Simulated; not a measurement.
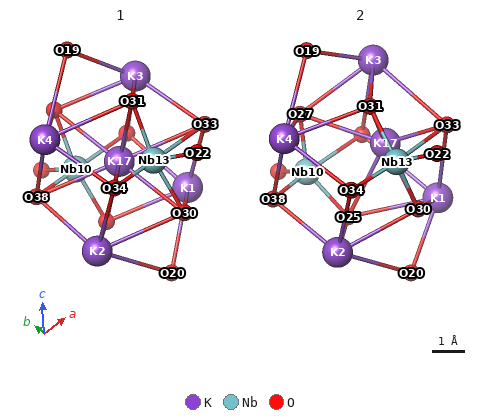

Two geometries of a defect cell of composition K$_{9}$Nb$_{8}$O$_{23}$, drawn at one scale. One is the start of a relaxation, the other its converged end. A ball-and-stick model of the atoms within 4.2 Å of the atom that moves most (axes of the cell of the calculation (origin shifted)), seen slightly off an axis.

Computed with DFT PBE, scalar-relativistic, plane waves, PAW. Settings: plane-wave cutoff 420 eV; k-point mesh 2 × 2 × 2; occupations gaussian; smearing width 0.01 eV; collinear spin; atoms relaxed in a fixed cell; force threshold 0.025 eV/Å; at most 45 steps.

Question: Which of the two is the end point?

Answer: Structure 2 is the relaxed one. Case: K on a O site (c), charge +0, atoms relaxed at the host's cell. The largest move is that of a K atom, 1.21 Å along +a. Largest moves by element: K 1.21 Å, Nb 0.33 Å, O 0.29 Å. The lattice vectors keep their values. Near-neighbour distances that change, for instance: K–O 2.863 → 3.961 Å, K–K 3.011 → 4.026 Å, K–Nb 2.008 → 2.778 Å, K–Nb 3.570 → 4.200 Å. Near contacts open: K–O (2.86 → 3.96 Å). Bond angles that change, for instance: O–K–O 180.0° → 129.0°, O–K–O 85.3° → 135.5°, O–Nb–O 167.5° → 143.5°. After 16 accepted moves (19 points after the start) the energy has fallen by 6.001 eV per cell of the calculation. Largest force component: 11 eV/Å at the start, 0.021 eV/Å at the end. The line search rejected the trial steps at points 3, 14, 18 of the run, counted from 0. The program noted that the starting moments weren't kept.

Limits of the set-up: the k-point mesh may be coarse for a cell with partly filled bands; the periodic images lie only 8.4 Å apart, so the values are limited by the cell's size.

The PBE relaxation behind this (40 atoms in its input) took 14 min (wall time) on 4 threads of Arm Neoverse V1, with a peak memory of 2.7 GiB. Launch command: `dft run input.yaml --threads 4 --pin off --max-ram 6144MiB --backend cpu --events-out ev --progress --plain --runs-dir out`. The machine was shared, and the program was a development build.
